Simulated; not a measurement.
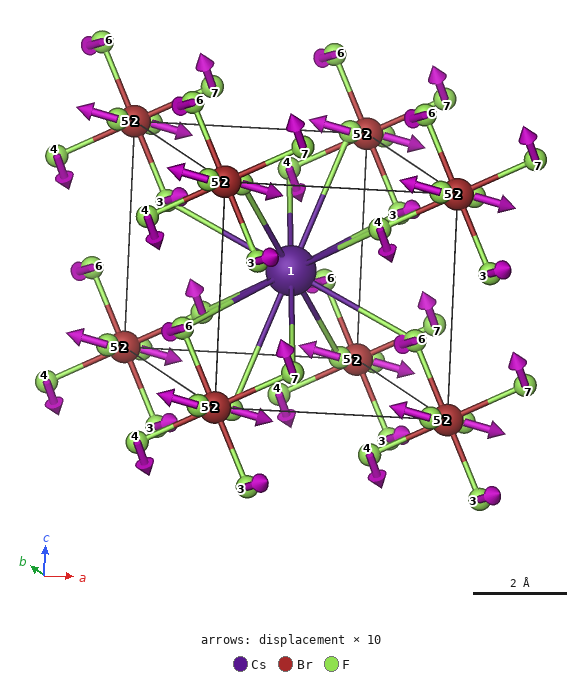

This is a relaxation of a crystal of CsBrF₆ (set up in R-3). The starting structure is drawn; purple arrows show the displacements, magnified 10 times.

Style: ball-and-stick. Shown: the cell of the calculation, slightly off an axis.

Case: the database's cell, atoms relaxed.

Level of theory: DFT LDA, scalar-relativistic, plane waves, PAW. Settings: plane-wave cutoff 420 eV; k-point mesh 6 × 6 × 6; occupations gaussian; smearing width 0.02 eV; no spin polarisation; atoms relaxed in a fixed cell; force threshold 0.01 eV/Å; at most 40 steps.

Q: Atoms of which element are displaced furthest, and by how much?

A: Fluorine: up to 0.094 Å, against 0.000 Å for caesium.

Q: What happened in the run?

A: The energy falls by 3.0 meV per atom in 4 geometry steps. The largest force component goes from 0.3 to 0.0025 eV/Å. The largest moves, 0.094 Å, are those of F atoms. Cs and Br stay in place. The cell doesn't change. Some distances before and after: Cs–F 3.093 → 3.051 Å, Br–F 1.854 → 1.871 Å, Cs–F 3.262 → 3.253 Å. Among the angles between lasting bonds that change: Cs–F–Br 142.0° → 144.0°. The space group stays R-3 (No. 148).

The LDA relaxation behind this (8 atoms in its input) needed 31 s of wall time on 2 threads of Arm Neoverse V1, with a peak memory of 0.47 GiB. Launch command: `dft run input.yaml --threads 2 --pin off --max-ram 5120MiB --backend cpu --events-out ev --progress --plain --runs-dir out`. The host was shared with other jobs. The program was a development build.
